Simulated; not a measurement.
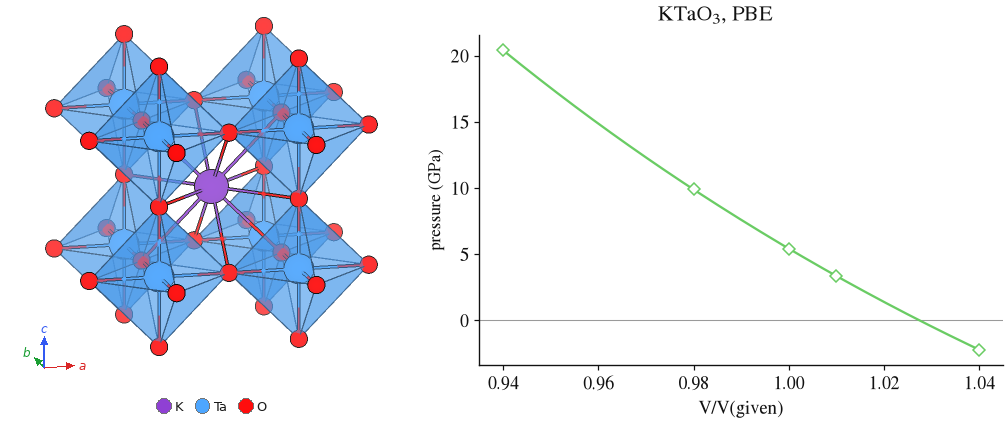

Method: periodic Kohn-Sham DFT of a crystal at fixed atoms, scaled to the stated factor times the given cell; pressure positive in compression. Level: PBE.

- method: frozen-core PAW
- relativity: scalar
- k mesh: 5×5×5
- occupations: Fermi–Dirac
- smearing width: 0.01 eV
- wave cutoff: 420 eV
- PAW set: soft_2

Cell as given: a = 3.988 Å, b = 3.988 Å, c = 3.988 Å, α = 90.00°, β = 90.00°, γ = 90.00°; 5 atoms.

Pressure against V/V(given) for KTaO₃, space group Pm-3m (No. 221). The conventional cell is drawn beside the plot.

V(given) is 12.69 Å³/atom.

The pressure falls from 20.4 GPa at V/V(given) 0.94 to −2.2 GPa at 1.04, and changes sign near 1.03. The volume at zero pressure from a fit of the pressures is 13 Å³/atom. The bulk modulus from that fit is 187 GPa.

Note: field gradient without spin-orbit coupling on heavy atoms; no spin-orbit coupling on heavy atoms.

Time and hardware: 5 timed runs behind this (inputs of 5 atoms) took 2.1 to 25 s of wall time each (median 2.3 s), on 2 threads of Arm Neoverse V1 or Intel Xeon Platinum 8488C (Sapphire Rapids). The hosts were shared with other jobs. The program was a development build.
